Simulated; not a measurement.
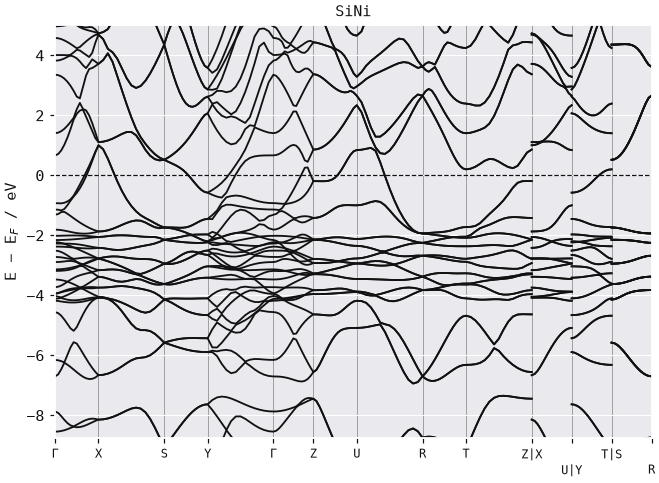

Band structure of SiNi, space group Pnma, 8 atoms in the cell. DFT PBEsol, scalar-relativistic, plane waves, PAW, no spin polarisation, 8×10×6 k mesh, 420 eV cutoff, Gaussian smearing of 0.1 eV. Energies are counted from the Fermi level.

A metal: 4 bands cross the Fermi level along this path. Bands cross the Fermi level on Γ–X, X–S, S–Y, Y–Γ, Γ–Z, Z–U, U–R and Y–T, and not on R–T, T–Z, X–U and S–R. At Y the nearest levels lie 0.58 eV below and 2.06 eV above the Fermi level.

The run has no spin polarisation, so a magnetic state may lie lower.

Timing: a run of the PBEsol single point behind this (8 atoms in its input) took 2.3 min of wall time on 2 threads of Arm Neoverse V1, with a peak memory of 1.1 GiB. The host was shared, so the time is rough. The program was a development build.
